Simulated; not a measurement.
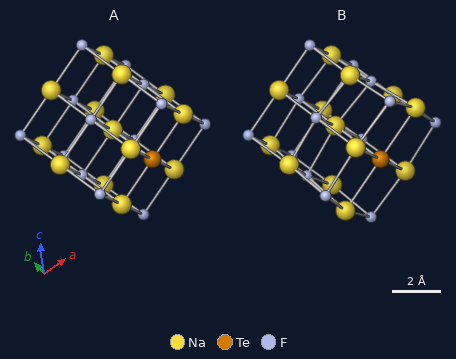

Two geometries of a defect cell of composition Na$_{27}$TeF$_{26}$ (cell charge −1), drawn at one scale. One is the start of a relaxation, the other its converged end. Style: ball-and-stick. Shown: the atoms within 4.2 Å of the atom that moves most (axes of the cell of the calculation (origin shifted)), slightly off an axis.

Level of theory: DFT, PBE, plane-wave PAW, default files, scalar-relativistic. Settings: plane-wave cutoff 420 eV; k-point mesh 3 × 3 × 3; occupations fermi dirac; smearing width 0.01 eV; no spin polarisation; atoms relaxed in a fixed cell; force threshold 0.03 eV/Å; at most 40 steps.

Q: Which of the two is the end point?

A: Structure B is the relaxed one. Over 3 geometry steps the energy falls by 4.533 eV per cell of the calculation. Largest force component: 4.3 eV/Å at the start, 0.014 eV/Å at the end. The largest moves, 0.32 Å, are those of Na atoms. By element the largest moves are Na 0.32 Å, F 0.15 Å. Te stays in place. The lattice vectors keep their values. Some distances before and after: Na–Na 3.233 → 3.681 Å, Na–Te 2.286 → 2.603 Å, Na–Na 3.233 → 3.016 Å, F–Na 2.286 → 2.091 Å. Among the angles between lasting bonds that change: F–Na–F 180.0° → 169.9°, Te–Na–F 90.0° → 84.9°, F–Na–F 90.0° → 95.1°. The run took 120 s on 1 thread of AMD EPYC 9R45 96-Core Processor (Zen 5), with other jobs on the host, peak memory 1.7 GiB.

Limits of the set-up: the cell is charged, on a uniform background, and energies carry no finite-size correction.
